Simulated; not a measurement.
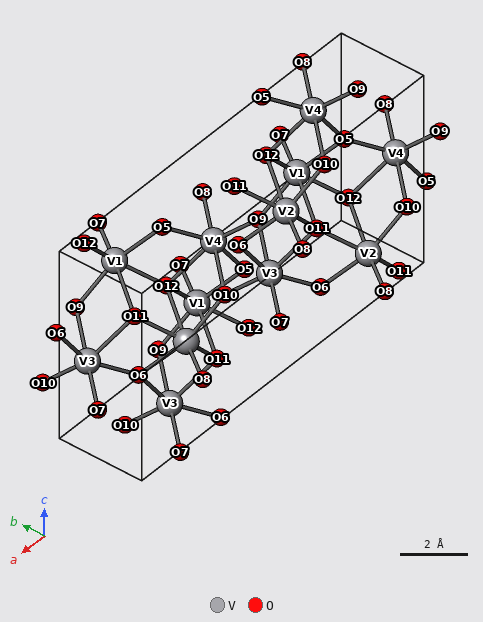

*The input geometry (ball-and-stick view of the cell 2 times as large as that of the calculation, set on its symmetry axes, seen at an oblique angle; bonded neighbours outside the cell are drawn too; atoms are numbered from 1 in the order of the input).*

**Geometry relaxation of VO2 (part 1 of 3)**

VO2 (12 atoms in the cell), computed with DFT, PBE, plane-wave PAW, default files, scalar-relativistic, frozen cores, spin-polarised.

Its volume is 0.96 times that of the source entry. It belongs to a series of runs on one base structure; here: volume scaled by 0.96, ions relaxed. Figures and captions count atoms from 1; the log counts them from 0 in places.

**Input file**
```yaml
crystal:
  lattice:
    - [5.9337062508, -1.8215442381, 0.0]
    - [5.9337062508, 1.8215442381, 0.0]
    - [-1.7562982047, 0.0, 6.0848378671]
  atoms:
    - { symbol: V, position: [0.8039411145, 0.8039411145, 0.7220041153], spin: 1.0 }
    - { symbol: V, position: [0.1960588855, 0.1960588855, 0.2779958847], spin: 1.0 }
    - { symbol: V, position: [0.900539081, 0.900539081, 0.2973193529], spin: 1.0 }
    - { symbol: V, position: [0.099460919, 0.099460919, 0.7026806471], spin: 1.0 }
    - { symbol: O, position: [0.6349626458, 0.6349626458, 0.7046689689] }
    - { symbol: O, position: [0.3650373542, 0.3650373542, 0.2953310311] }
    - { symbol: O, position: [0.8627947959, 0.8627947959, 0.9933525007] }
    - { symbol: O, position: [0.1372052041, 0.1372052041, 0.0066474993] }
    - { symbol: O, position: [0.9407217091, 0.9407217091, 0.6319640935] }
    - { symbol: O, position: [0.0592782909, 0.0592782909, 0.3680359065] }
    - { symbol: O, position: [0.7334699273, 0.7334699273, 0.342101563] }
    - { symbol: O, position: [0.2665300727, 0.2665300727, 0.657898437] }
magnetization:
  spin_polarized: true
kpoints:
  mp_grid: { grid: [10, 10, 6] }
scf:
  occupations: { method: fermi_dirac, width: 0.05 }
hamiltonian:
  xc: pbe
  pseudopotentials: { kind: paw, frozen_core: stored }
output:
  forces: true
  stress: true
  populations: true
  efg: { quadrupole_moments_barn: { V: -0.052, O: -0.02558 } }
  write_density: true
  write_potential: true
  elf: true
  volumetric_format: npy
relax:
  f_tol: 0.02
  max_steps: 60
```

Machine: 4 threads of Intel Xeon (Granite Rapids), 64 GiB of memory available, shared host.

Run as:
```bash
dft run input.yaml --threads 4 --pin off --max-ram 8192MiB --backend cpu --events-out ev --progress --plain --runs-dir out
```

**Log**
```
Warning: output.stress: scf.convergence.dr2_threshold = 1e-7 eV (the SCF's general default) is looser than the 1.2e-9 eV advised for a printed stress (1e-10 eV for each atom of the cell: 12). What an SCF threshold leaves in a stress goes as its square root, and in the free energy as the threshold itself, and one threshold admits the most on a small cell: of the crystals measured, under no hybrid functional and no lock of the moments, on runs that ended without the residual-converged pass, on stresses that held no estimate of that error, the worst erred by over 100 MPa in a component at 1e-7 eV an atom and by under 5 at 1e-10. Every solve of this run answers to scf.convergence.dr2_threshold, and the tensor of one is reported: a single SCF on the reported geometry and on this run's grids (its basis.xc_grid and basis.ecutrho_ratio typed), with scf.convergence.dr2_threshold at 1.2e-9 eV or tighter, prints it and tightens no other solve. Else set scf.convergence.dr2_threshold to 1.2e-9 eV or tighter. The threshold is an SCF's pass mark: one that does not reach it within its budget of iterations ends unconverged, or closes short of it on a stop that the run arms, and scf.convergence.dr2_threshold's page says what that costs each kind of run
Engine: dft, x86_64-unknown-linux-gnu
Pseudopotentials: kind: paw
Pseudopotential: V, paw, valence charge 13, recommended cutoff 420 eV (normal), V.paw
Pseudopotential: O, paw, valence charge 6, recommended cutoff 420 eV (normal), O.paw
Functional definition: PBE
  parameter kappa = 0.804
  parameter beta = 0.06672455060314922
  exchange = pbe_x(kappa = kappa, mu = beta*pi^2/3)
  correlation = pbe_c(beta = beta)
Crystal: 12 atoms, lattice volume = 131.536 Å³
Basis set: ecut = 420 eV, 2565 PW (Γ), exchange–correlation on 90×90×90 points (8 copies of the dense FFT grid, shifted against one another)
Bands: 64, of which v1, the nominal top of the filled ones, is band 50 counted from 1 (49 counted from 0)
Symmetry: 4 space group operations
Space group: C2/m (ITA 12), of the structure as read, at distance tolerance 5.1e-5 Å
Magnetic group: BNS 12.58 (UNI 65), of the structure as read, at distance tolerance 5.1e-5 Å
k-points: 172 of 600
Non-local potential: V, projectors of the file, l = 0: 3, l = 1: 2, l = 2: 3, l = 3: 1
Non-local potential: O, projectors of the file, l = 0: 2, l = 1: 2, l = 2: 1
PAW form: soft (Blöchl's): semilocal exchange-correlation on the pseudo side does not see the compensation charge
PAW one-centre angular grid: V, 590 points (default); XC on 64 Gauss nodes
PAW one-centre angular grid: O, 110 points (default); XC on 64 Gauss nodes
Initial density: superposition of atomic densities (chi_scale 0.1, normalization cell, long waves kept (reshape's long-wave potential 0.09 eV rms))
Starting moments: Σ|m| = 4 μB on 4 of 12 sites
Initial wavefunctions: pseudopotential atomic-orbital guess
Functional: x = pbe(κ = 0.804, μ = 0.2195149727645171), c = pbe(β = 0.06672455060314922)
SCF iter   1: F=—  HF=-16198.666210 eV  |F-HF|=—  |Δ(HF+E_count)|=         —  Δρ=3.46e-2 (↑3.46e-2 ↓3.39e-2)  dr2=5.38e0  dr2_m=3.00e-1  M=3.968 μB ∫|m|=4.394 μB  β_m=0.30  ethr=3.10e-3  ⟨swp⟩=5.7  Hψ=75123  notcnv=0  defer=1
Mixer restart at iter 1: flushing history
preconditioner: auto → Kerker (q_TF=auto, 2.606 Å⁻¹)  [metal: Δε(μ)=0.002 eV  Ē_g=10.371 eV  σ=0.050 eV  W_gap=0.01  n_scr=40 (ndim 8)  ℏωp=26.7 eV  f_vac=0.047  D(μ)=6.81/eV (n_scr^D=60)]
spin=Collinear: Kerker preconditioning applied to the charge; magnetization (m = ρ↑ − ρ↓) channel mixes plain (no charge-response kernel on spin).
SCF iter   2: F=—  HF=-16197.239117 eV  |F-HF|=—  |Δ(HF+E_count)|=    1.43e0  Δρ=2.65e-2 (↑2.65e-2 ↓2.22e-2)  dr2=3.10e0  dr2_m=1.75e-1  M=3.992 μB ∫|m|=4.507 μB  β_m=0.55  ethr=3.10e-3  ⟨swp⟩=2.0  Hψ=28982  notcnv=0  defer=669
SCF iter   3: F=—  HF=-16197.871676 eV  |F-HF|=—  |Δ(HF+E_count)|=   6.33e-1  Δρ=1.12e-2 (↑1.12e-2 ↓9.97e-3)  dr2=1.15e0  dr2_m=1.89e-2  M=4.000 μB ∫|m|=4.711 μB  β_m=0.72  ethr=3.10e-3  ⟨swp⟩=2.0  Hψ=34580  notcnv=0  defer=669
SCF iter   4: F=—  HF=-16197.619286 eV  |F-HF|=—  |Δ(HF+E_count)|=   2.52e-1  Δρ=4.95e-3 (↑4.95e-3 ↓4.56e-3)  dr2=3.12e-1  dr2_m=1.42e-3  M=4.000 μB ∫|m|=4.860 μB  β_m=0.86  ethr=1.15e-3  ⟨swp⟩=3.0  Hψ=42135  notcnv=0  defer=728
SCF iter   5: F=—  HF=-16197.643530 eV  |F-HF|=—  |Δ(HF+E_count)|=   2.42e-2  Δρ=5.37e-3 (↑5.37e-3 ↓3.96e-3)  dr2=1.27e-1  dr2_m=1.29e-3  M=4.000 μB ∫|m|=4.863 μB  β_m=0.89  ethr=3.12e-4  ⟨swp⟩=2.1  Hψ=35081  notcnv=0  defer=727
SCF iter   6: F=—  HF=-16197.661216 eV  |F-HF|=—  |Δ(HF+E_count)|=         —  Δρ=1.93e-3 (↑1.75e-3 ↓1.93e-3)  dr2=3.41e-2  dr2_m=1.61e-4  M=4.000 μB ∫|m|=4.840 μB  β_m=0.89  ethr=1.27e-4  ⟨swp⟩=2.0  Hψ=36505  notcnv=0  defer=727
Mixer restart at iter 6: flushing history
SCF iter   7: F=—  HF=-16197.669243 eV  |F-HF|=—  |Δ(HF+E_count)|=   8.03e-3  Δρ=1.05e-3 (↑1.05e-3 ↓9.64e-4)  dr2=1.76e-2  dr2_m=3.12e-5  M=4.000 μB ∫|m|=4.840 μB  β_m=0.95  ethr=3.41e-5  ⟨swp⟩=2.1  Hψ=35016  notcnv=0  defer=716
SCF iter   8: F=—  HF=-16197.672556 eV  |F-HF|=—  |Δ(HF+E_count)|=   3.31e-3  Δρ=6.41e-4 (↑6.41e-4 ↓6.10e-4)  dr2=8.98e-3  dr2_m=1.37e-5  M=4.000 μB ∫|m|=4.835 μB  β_m=0.97  ethr=1.76e-5  ⟨swp⟩=2.1  Hψ=34802  notcnv=0  defer=737
SCF iter   9: F=—  HF=-16197.675799 eV  |F-HF|=—  |Δ(HF+E_count)|=   3.24e-3  Δρ=3.75e-4 (↑3.75e-4 ↓2.35e-4)  dr2=7.01e-4  dr2_m=2.02e-5  M=4.000 μB ∫|m|=4.830 μB  β_m=0.93  ethr=8.98e-6  ⟨swp⟩=2.0  Hψ=33427  notcnv=0  defer=727
SCF iter  10: F=—  HF=-16197.675993 eV  |F-HF|=—  |Δ(HF+E_count)|=   1.94e-4  Δρ=4.17e-4 (↑4.17e-4 ↓1.17e-4)  dr2=4.13e-4  dr2_m=4.28e-5  M=4.000 μB ∫|m|=4.828 μB  β_m=0.88  ethr=7.01e-7  ⟨swp⟩=2.0  Hψ=36105  notcnv=0  defer=732
SCF iter  11: F=—  HF=-16197.676017 eV  |F-HF|=—  |Δ(HF+E_count)|=   2.38e-5  Δρ=8.30e-5 (↑8.30e-5 ↓7.11e-5)  dr2=6.24e-5  dr2_m=3.35e-7  M=4.000 μB ∫|m|=4.828 μB  β_m=0.94  ethr=4.13e-7  ⟨swp⟩=2.2  Hψ=31423  notcnv=0  defer=727
SCF iter  12: F=—  HF=-16197.676022 eV  |F-HF|=—  |Δ(HF+E_count)|=   4.59e-6  Δρ=8.98e-5 (↑8.98e-5 ↓3.61e-5)  dr2=1.98e-5  dr2_m=1.86e-6  M=4.000 μB ∫|m|=4.829 μB  β_m=0.97  ethr=6.24e-8  ⟨swp⟩=2.0  Hψ=30491  notcnv=0  defer=727
SCF iter  13: F=—  HF=-16197.676027 eV  |F-HF|=—  |Δ(HF+E_count)|=   5.37e-6  Δρ=4.62e-5 (↑4.62e-5 ↓1.99e-5)  dr2=6.25e-6  dr2_m=4.43e-7  M=4.000 μB ∫|m|=4.829 μB  β_m=0.97  ethr=1.98e-8  ⟨swp⟩=2.0  Hψ=30704  notcnv=0  defer=728
SCF iter  14: F=—  HF=-16197.676028 eV  |F-HF|=—  |Δ(HF+E_count)|=   1.40e-6  Δρ=6.64e-5 (↑6.64e-5 ↓1.32e-5)  dr2=1.19e-5  dr2_m=9.70e-7  M=4.000 μB ∫|m|=4.829 μB  β_m=0.98  ethr=6.25e-9  ⟨swp⟩=2.0  Hψ=35471  notcnv=0  defer=728
SCF iter  15: F=-16197.676021 eV  HF=-16197.676028 eV  |F-HF|=6.80e-6  |Δ(HF+E_count)|=   2.03e-7  Δρ=5.07e-5 (↑5.07e-5 ↓8.73e-6)  dr2=7.23e-6  dr2_m=5.57e-7  M=4.000 μB ∫|m|=4.829 μB  ethr=6.25e-9  ⟨swp⟩=7.0  Hψ=134185  notcnv=0
SCF 1 converged in 15 iterations: F = -16197.676021 eV  dr2 = 7.23e-6
  greatest PAW one-centre occupation: 1.000 electrons in one spin orbital (limit 2), on the V atom at site 1 (counted from 0), in its partial waves of l = 0
relax step   1: F+E_penalty+E_count = -16197.67602131 eV  Δ(F+E_penalty+E_count) = +0.000e0 eV  max|allowed force component| = 4.614e-1 eV/Å  Δτ_max = 0.0000 Å  (15 SCF iters, dr2 threshold 1.00e-5 eV, accepted)
Initial density: handed on by an earlier stage of this run
Starting moments: Σ|m| = 4 μB on 4 of 12 sites; this step starts from the density that it was given
Initial wavefunctions: those handed on with the density
iter 1 solved again at ethr=9.51e-7 eV; its pass at ethr=3.10e-3 eV (dr2=9.51e-4 eV) is discarded
SCF iter   1: F=—  HF=-16197.684482 eV  |F-HF|=—  |Δ(HF+E_count)|=         —  Δρ=8.64e-4 (↑8.64e-4 ↓5.22e-4)  dr2=9.64e-4  dr2_m=3.12e-4  M=4.000 μB ∫|m|=4.833 μB  β_m=0.65  ethr=9.51e-7  ⟨swp⟩=2.0  Hψ=61901  notcnv=0  defer=740
preconditioner: auto → Kerker (q_TF=auto, 2.295 Å⁻¹)  [metal: Δε(μ)=0.003 eV  Ē_g=9.867 eV  σ=0.050 eV  W_gap=0.01  n_scr=28 (ndim 8)  ℏωp=26.7 eV  f_vac=0.126  D(μ)=4.73/eV (n_scr^D=36)]
spin=Collinear: Kerker preconditioning applied to the charge; magnetization (m = ρ↑ − ρ↓) channel mixes plain (no charge-response kernel on spin).
SCF iter   2: F=—  HF=-16197.684442 eV  |F-HF|=—  |Δ(HF+E_count)|=   4.00e-5  Δρ=2.84e-4 (↑2.84e-4 ↓2.42e-4)  dr2=1.61e-4  dr2_m=2.26e-5  M=4.000 μB ∫|m|=4.833 μB  β_m=0.51  ethr=9.51e-7  ⟨swp⟩=2.4  Hψ=36520  notcnv=0  defer=740
SCF iter   3: F=—  HF=-16197.684692 eV  |F-HF|=—  |Δ(HF+E_count)|=   2.50e-4  Δρ=1.46e-4 (↑1.46e-4 ↓1.31e-4)  dr2=5.43e-5  dr2_m=5.63e-6  M=4.000 μB ∫|m|=4.832 μB  β_m=0.72  ethr=1.61e-7  ⟨swp⟩=2.0  Hψ=31239  notcnv=0  defer=740
SCF iter   4: F=—  HF=-16197.684895 eV  |F-HF|=—  |Δ(HF+E_count)|=   2.03e-4  Δρ=1.09e-4 (↑1.09e-4 ↓7.00e-5)  dr2=5.47e-5  dr2_m=1.54e-6  M=4.000 μB ∫|m|=4.832 μB  β_m=0.86  ethr=5.43e-8  ⟨swp⟩=2.1  Hψ=38381  notcnv=0  defer=740
SCF iter   5: F=—  HF=-16197.684956 eV  |F-HF|=—  |Δ(HF+E_count)|=   6.17e-5  Δρ=8.90e-5 (↑8.90e-5 ↓5.09e-5)  dr2=4.35e-5  dr2_m=1.13e-6  M=4.000 μB ∫|m|=4.832 μB  β_m=0.93  ethr=5.43e-8  ⟨swp⟩=2.0  Hψ=31106  notcnv=0  defer=740
SCF iter   6: F=—  HF=-16197.684959 eV  |F-HF|=—  |Δ(HF+E_count)|=   2.64e-6  Δρ=5.42e-5 (↑5.42e-5 ↓4.45e-5)  dr2=1.12e-5  dr2_m=3.37e-7  M=4.000 μB ∫|m|=4.833 μB  β_m=0.87  ethr=4.35e-8  ⟨swp⟩=2.0  Hψ=39495  notcnv=0  defer=740
SCF iter   7: F=—  HF=-16197.684959 eV  |F-HF|=—  |Δ(HF+E_count)|=   3.30e-7  Δρ=3.28e-5 (↑3.28e-5 ↓1.44e-5)  dr2=1.72e-6  dr2_m=2.83e-7  M=4.000 μB ∫|m|=4.833 μB  β_m=0.87  ethr=1.12e-8  ⟨swp⟩=2.0  Hψ=32283  notcnv=0  defer=740
SCF iter   8: F=—  HF=-16197.684962 eV  |F-HF|=—  |Δ(HF+E_count)|=   3.12e-6  Δρ=7.30e-5 (↑7.30e-5 ↓1.09e-5)  dr2=1.45e-5  dr2_m=1.24e-6  M=4.000 μB ∫|m|=4.833 μB  β_m=0.94  ethr=1.72e-9  ⟨swp⟩=2.0  Hψ=39487  notcnv=0  defer=740
SCF iter   9: F=-16197.684959 eV  HF=-16197.684961 eV  |F-HF|=2.44e-6  |Δ(HF+E_count)|=   6.46e-7  Δρ=2.88e-5 (↑2.88e-5 ↓8.14e-6)  dr2=2.67e-6  dr2_m=1.75e-7  M=4.000 μB ∫|m|=4.833 μB  ethr=1.72e-9  ⟨swp⟩=6.6  Hψ=134968  notcnv=0
SCF 2 converged in 9 iterations: F = -16197.684959 eV  dr2 = 2.67e-6
[... from here on the iterations of each SCF are left out, up to the last one ...]
relax step   2: F+E_penalty+E_count = -16197.68495876 eV  Δ(F+E_penalty+E_count) = -8.937e-3 eV  max|allowed force component| = 2.746e-1 eV/Å  Δτ_max = 0.0074 Å  (9 SCF iters, dr2 threshold 1.33e-5 eV, accepted)
preconditioner: auto → Kerker (q_TF=auto, 2.295 Å⁻¹)  [metal: Δε(μ)=0.003 eV  Ē_g=9.847 eV  σ=0.050 eV  W_gap=0.02  n_scr=28 (ndim 8)  ℏωp=26.7 eV  f_vac=0.126  D(μ)=4.56/eV (n_scr^D=36)]
spin=Collinear: Kerker preconditioning applied to the charge; magnetization (m = ρ↑ − ρ↓) channel mixes plain (no charge-response kernel on spin).
SCF 3 converged in 10 iterations: F = -16197.690127 eV  dr2 = 1.09e-7
relax step   3: F+E_penalty+E_count = -16197.69012745 eV  Δ(F+E_penalty+E_count) = -5.169e-3 eV  max|allowed force component| = 4.748e-2 eV/Å  Δτ_max = 0.0123 Å  (10 SCF iters, dr2 threshold 4.71e-6 eV, accepted)
preconditioner: auto → Kerker (q_TF=auto, 2.295 Å⁻¹)  [metal: Δε(μ)=0.000 eV  Ē_g=9.853 eV  σ=0.050 eV  W_gap=0.00  n_scr=28 (ndim 8)  ℏωp=26.7 eV  f_vac=0.125  D(μ)=4.58/eV (n_scr^D=36)]
spin=Collinear: Kerker preconditioning applied to the charge; magnetization (m = ρ↑ − ρ↓) channel mixes plain (no charge-response kernel on spin).
SCF 4 converged in 12 iterations: F = -16197.690461 eV  dr2 = 9.32e-9
relax step   4: F+E_penalty+E_count = -16197.69046138 eV  Δ(F+E_penalty+E_count) = -3.339e-4 eV  max|allowed force component| = 6.802e-2 eV/Å  Δτ_max = 0.0148 Å  (12 SCF iters, accepted)
```

The run behind this (12 atoms in its input) took 3.2 min (wall time) on 4 threads of Intel Xeon 6975P-C (Granite Rapids). The machine was shared, and the program was a development build.
